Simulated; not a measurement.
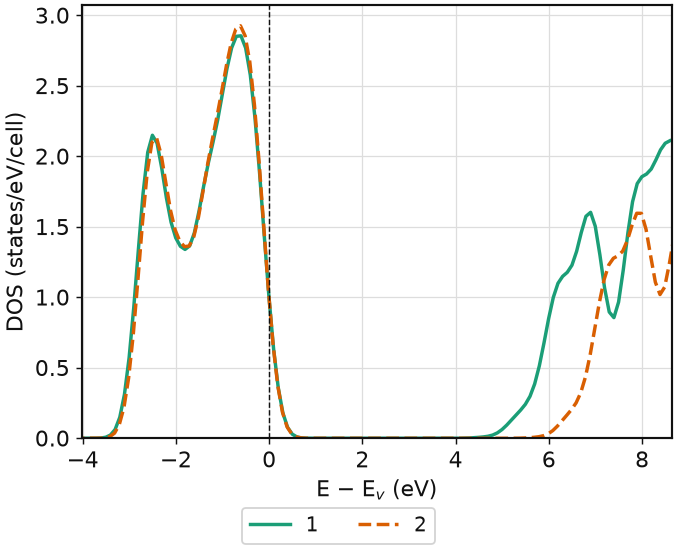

Total densities of states of rocksalt LiBr, space group Fm-3m (No. 225), 2 atoms in the primitive cell (cubic a = 5.501 Å), by two methods on the same cell. The DOS curves are built from the levels of the k mesh with Gaussians 0.55 eV wide, which also blur the band edges; ripples of that width can come from the mesh. Each is counted from its own valence-band top.

### Which curve is which? The methods: r2SCAN, LDA (LAPW).

1 is LDA (LAPW); 2 is r2SCAN. LDA (LAPW) gives a gap of 4.64 eV and r2SCAN gives a gap of 5.82 eV.

Settings. LDA (LAPW): all-electron LAPW, no spin polarisation, no spin-orbit coupling, 8×8×8 k mesh, Fermi-Dirac smearing of 0.05 eV. r2SCAN: built-in PAW, no spin polarisation, no spin-orbit coupling, 8×8×8 k mesh, 500 eV cutoff, Fermi-Dirac smearing of 0.05 eV.

Gaps are the smallest over all k points computed. The two runs differ in basis as well. Spin-orbit coupling is left out, which matters for Br. LDA, GGA and most meta-GGA functionals understate gaps. r2SCAN: the PAW data sets were made with another functional.

Wall-clock times with 2 atoms in the input: r2SCAN band structure, 2.8 s on 2 threads of Arm Neoverse V2; LDA band structure, 6.3 s on one thread of Arm Neoverse V1. This isn't a like-for-like benchmark. The hosts were shared, and the program was a development build.
